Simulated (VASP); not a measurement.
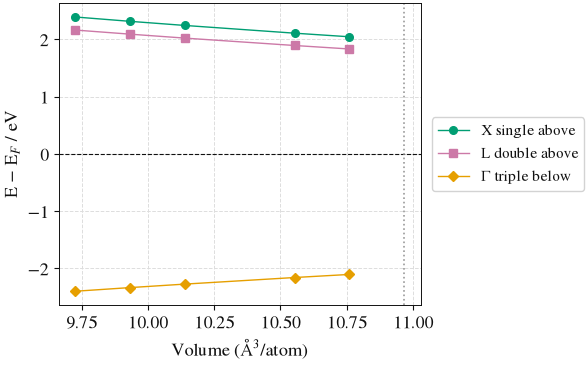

Levels at named k points against volume, from the Fermi level of each run. Each is named by its point, its degeneracy (spin aside) and its side of the Fermi level at the middle volume, where it is the nearest level on that side. One run is left out (dotted line).

System: rocksalt TaN, space group Fm-3m, 2 atoms in the primitive cell. The cell is scaled at fixed shape and fractional positions; at the middle volume, cubic a = 4.387 Å. Level of theory: PBE, VASP PAW PBE potentials, release 64 (Ta_pv, N), no spin polarisation, no spin-orbit coupling, 10×10×10 k mesh, 520 eV cutoff, Fermi-Dirac smearing of 0.05 eV; code VASP.

```
       volume  X single above (eV)  L double above (eV)  Γ triple below (eV)
 9.73 Å³/atom                 2.39                 2.16                −2.40
 9.93 Å³/atom                 2.31                 2.09                −2.33
10.14 Å³/atom                 2.24                 2.02                −2.27
10.55 Å³/atom                 2.11                 1.89                −2.16
10.76 Å³/atom                 2.04                 1.83                −2.10
```

**Estimate the levels at 10.97 Å³/atom.**

Fits against the logarithm of the volume give +1.98 eV for X single above, +1.77 eV for L double above and −2.05 eV for Γ triple below. The run gives +1.99, +1.77 and −2.05 eV; the largest miss is under 0.01 eV.

Spin-orbit coupling is left out, which matters for Ta. The usual form of TaN is the ε phase (P-62m). The Fermi level is that of this mesh and smearing. The pressure runs from 43 to −5 GPa along the series.

Time and hardware: 6 timed runs behind this (PBE equation of state; inputs of 2 atoms) took 8.5 to 9.1 s of wall time each (median 8.9 s), on one MPI rank of Intel Xeon Platinum 8488C (Sapphire Rapids). Launch command: `mpirun -np 1 vasp_std > vasp.out`. The hosts were shared with other jobs.
